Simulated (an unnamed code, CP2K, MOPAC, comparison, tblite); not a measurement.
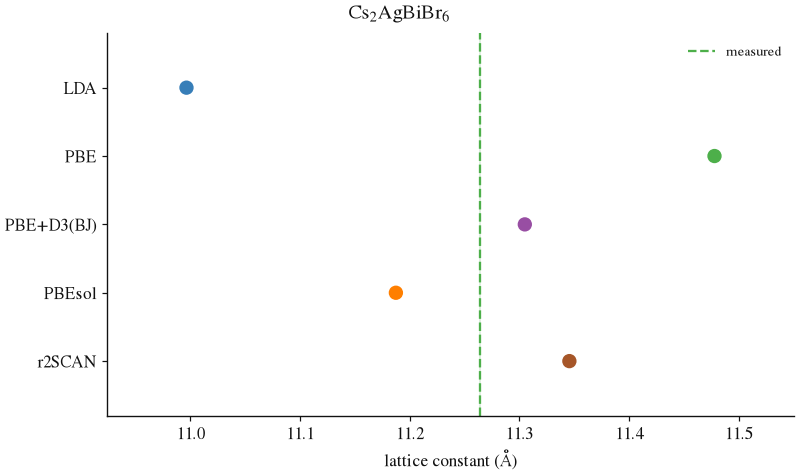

Computed with the unnamed code: density functional and related methods for the ideal system with static nuclei, beside a published experiment.

Lattice constant a (Fm-3m, standard setting) by several levels of theory beside the measured value for Cs₂AgBiBr₆, space group Fm-3m (No. 225).

The measurement: X-ray diffraction, Cu K-alpha; solution-processed polycrystalline film on quartz glass, low-pressure assisted method.

Settings: LDA: 420 eV, k mesh 4×4×4, own relaxed cell; PBE: 420 eV, k mesh 4×4×4, own relaxed cell; PBE+D3(BJ): 420 eV, k mesh 4×4×4, own relaxed cell; PBEsol: 420 eV, k mesh 4×4×4, own relaxed cell; r2SCAN: 500 eV, k mesh 4×4×4, own relaxed cell.

The measured value is 11.2640 ± 0.0008 Å. Nearest: PBE+D3(BJ). From nearest to farthest: PBE+D3(BJ) 11.30 (+0.4 %); PBEsol 11.19 (−0.7 %); r2SCAN 11.35 (+0.7 %); PBE 11.48 (+1.9 %); LDA 11.00 (−2.4 %) (values in Å). The measurement lies within the span of the levels: LDA falls short and PBE overshoots, the usual pattern of over- and underbinding.

Note: about the measurement: polycrystalline film on quartz; measurement temperature not stated; about the measurement and the calculation: same cubic cell parameter of the same Fm-3m phase; measured on a film, probably near room temperature, against static nuclei; runs made as convergence tests (coarser mesh, lower cutoff, thinner slab) are left out here.

Notes kept with the whole set of runs made for this paper; some concern runs or levels that aren't shown here:
- values of PBEsol for dielectric response are left out as unreliable at these settings
- Levels with a program named in square brackets are cheap methods (force fields, semi-empirical and tight-binding models, small bases), run as shipped; force fields were fitted by their makers to measured properties of such substances, so their agreement is no prediction.
- Functionals with unscreened exact exchange ran on a coarse mesh, on which their gaps converge slowly.
- Levels not marked +SOC leave out spin-orbit coupling, which matters for the bands of elements this heavy.
- Cells, moduli and phonons were computed without spin-orbit coupling.
- The levels marked 'coarse k mesh' or 'cutoff lowered' are unconverged on purpose, to show what the saving costs.
- A check of the database entry that serves as start cell says: differs from other determinations; not checked by hand. It is no reference to that extent; relaxed levels don't depend on it.
- Finished on this crystal but giving none of the quantities compared: PBEsol+SOC.

Timing, on various AMD EPYC, Arm Neoverse and Intel Xeon processors: PBE single point in the unnamed code (6 runs), 1.4 to 3 s each on 2 threads; PBE band structure in the unnamed code, 4.2 s on 8 threads; PBEsol cell relaxation in the unnamed code (2 runs), 6.9 to 16 s each on 4 threads; PBE+D3(BJ) cell relaxation in the unnamed code, 12 s on 4 threads; r2SCAN single point in the unnamed code (2 runs), 4.1 to 29 s each on 4 to 8 threads. The times give a sense of scale, and aren't a controlled comparison. The hosts were shared with other jobs. The unnamed code was a development build.
